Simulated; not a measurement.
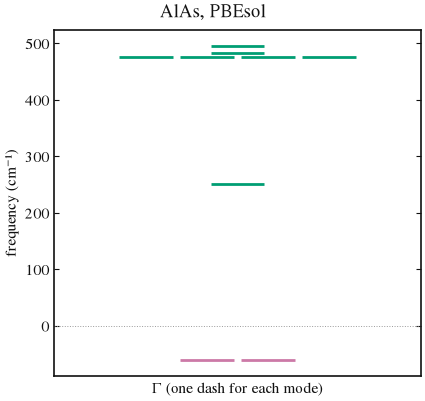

Plotted: zone-centre optical phonon frequencies (the three acoustic modes are left out) for AlAs, space group P6_3mc (No. 186). Imaginary frequencies are drawn as negative.

Starting cell:
```xyz
4
Lattice="3.6389 0.0000 0.0000 -1.8194 3.1514 0.0000 0.0000 0.0000 6.0500" Properties=species:S:1:pos:R:3 pbc="T T T"
Al    0.0000    2.1009    0.0153
Al    1.8194    1.0505    3.0403
As    0.0000    2.1009    2.2595
As    1.8194    1.0505    5.2845
```

Computed with an electronic-structure code: harmonic phonon frequencies at the zone centre with atoms at rest in the given cell, without the long-range term of polar modes, the three translations left out, imaginary frequencies are negative; plane waves with PAW datasets, Γ-centred k mesh. Level: PBEsol, no spin polarisation.

- wave cutoff: 420 eV
- k mesh: 12×12×6
- occupations: fixed
- pressure: 35 GPa
- phonon method: linear response

**What do the frequencies say about stability?**

Two modes are imaginary, the softest at 61.1i cm⁻¹, so the structure is dynamically unstable.

**Where does the highest mode lie?**

The highest mode lies at 495.6 cm⁻¹ (without the field of polar modes).

**List the optical modes with their degeneracies.**

61.1i (×2), 250.8, 476.0 (×2), 482.5 (×2), 483.6, 495.6 cm⁻¹.

Limits of the calculation: response not fully shown to be converged on the k mesh.

The PBEsol phonon run behind this took 8.2 min on one thread of Arm Neoverse V1, with a peak memory of 1.7 GiB. Command: `dft run input.yaml --threads 1 --pin off --max-ram 3072MiB --backend cpu --events-out ev --progress --plain --runs-dir out`. The host was shared, so the time is rough. The program was a development build.
